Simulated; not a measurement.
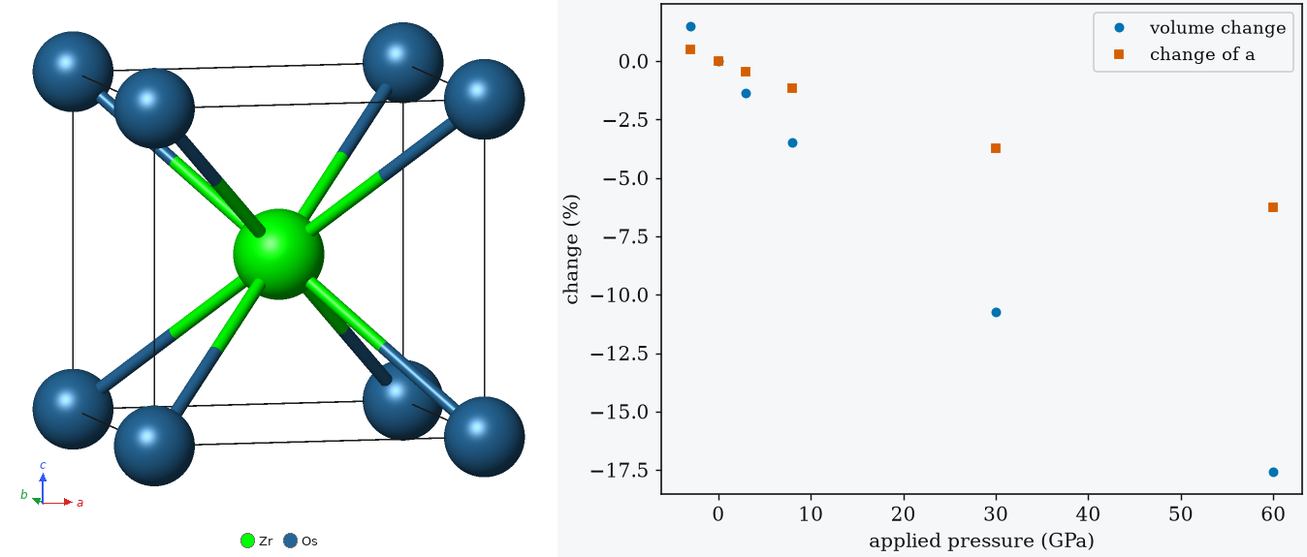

The picture above shows the volume change and change of a against applied pressure for ZrOs, space group Pm-3m (No. 221). The conventional cell is drawn beside the plot.

The given structure:
```yaml
crystal:
  lattice:
    - [3.28220, 0.00000, 0.00000]
    - [0.00000, 3.28220, 0.00000]
    - [0.00000, 0.00000, 3.28220]
  atoms:
    - { symbol: Zr, position: [0.50000, 0.50000, 0.50000] }
    - { symbol: Os, position: [0.00000, 0.00000, 0.00000] }
```

Method: volume, enthalpy and cell of a crystal along a series of hydrostatic pressures at zero temperature, keeping its symmetry; changes are against the given cell; the k mesh follows the cell and the gap; plane waves with PAW datasets, Γ-centred k mesh. Level: PBE, no spin polarisation.

| setting | value |
| --- | --- |
| wave cutoff | 420 eV |
| occupations | Gaussian |
| k mesh at zero pressure | 14×14×14 |
| smearing width at zero pressure | 0.1 eV |

The change of b equals the change of a; the change of c equals the change of a.

The point at applied pressure 15 GPa is left out of the plot. What does the calculation give there?

```json
{"applied pressure (GPa)": "15", "volume change (%)": "-6.07", "change of a (%)": "-2.07"}
```

Timing: 7 timed runs behind this (inputs of 2 atoms) needed 4.1 to 21 s of wall time each (median 9.8 s), on one thread of Arm Neoverse V1 (where recorded). Of these: PBE cell relaxation, 21 s. Some hosts were shared, so the times are rough. The program was a development build.
